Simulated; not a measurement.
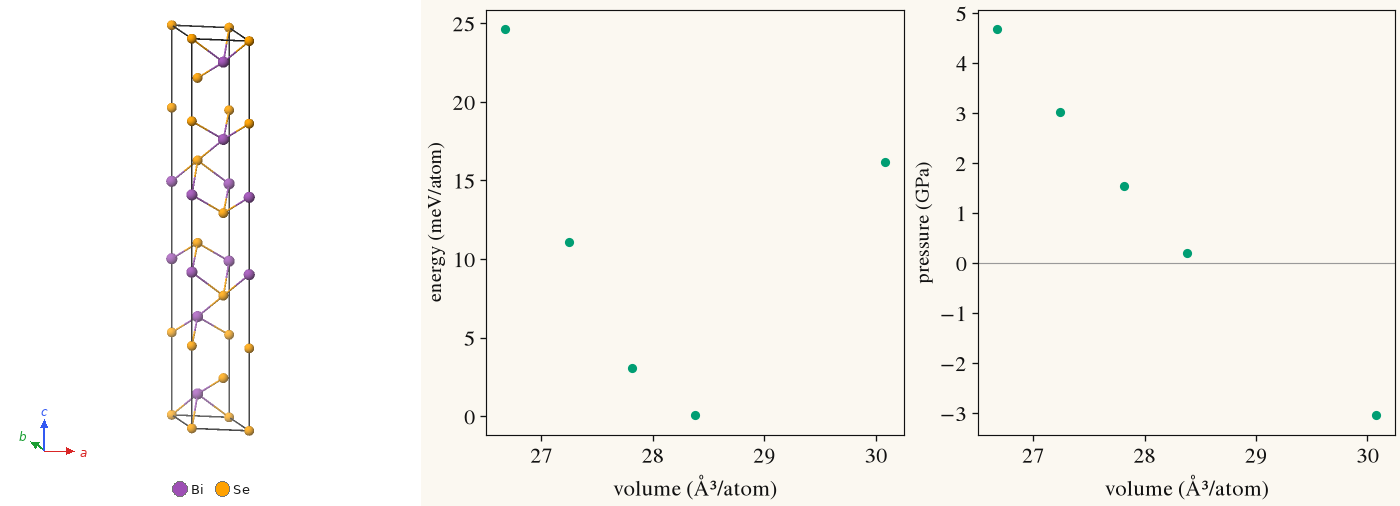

The plot gives the computed energy and pressure against volume for Bi₂Se₃, space group R-3m (No. 166). The conventional cell is drawn beside the plot.

The given structure:
```
Bi Se
1.0
     2.07150    1.19598    9.54533
    -2.07150    1.19598    9.54533
     0.00000   -2.39196    9.54533
Bi Se
2 3
Cartesian
  0.0000 0.0000 17.1587
  0.0000 0.0000 11.4773
  0.0000 0.0000 22.5738
  0.0000 0.0000 6.0622
  0.0000 0.0000 0.0000
```

Method: plane-wave DFT, no spin polarisation; energies at scaled volumes of the given cell, shape and fractions fixed, counted from the fit's minimum, third-order Birch-Murnaghan fit. Level: PBE with D3(BJ).

```tsv
setting	value
k mesh	8×8×8
occupations	Fermi–Dirac
smearing width	0.05 eV
potentials	built-in PAW
wave cutoff	420 eV
density cutoff	1680 eV
```

The points at volume 28.95 Å³/atom and 29.51 Å³/atom are left out of the plot. What values does the calculation give there?

```
volume (Å³/atom)  energy (meV/atom)  pressure (GPa)
           28.95               1.54           -1.01
           29.51               7.07           -2.09
```

Note: spin-orbit coupling left out, heavy elements; the atomic fractions, and in a volume scan the shape, are frozen while scaling, which makes layered, chain and framework solids too stiff.

Timing: the PBE+D3(BJ) equation of state behind this (5 atoms in its input) took 56 s of wall time on 2 threads of Intel Xeon at 2.6 GHz (Ice Lake). The host was shared, and the program was a development build.
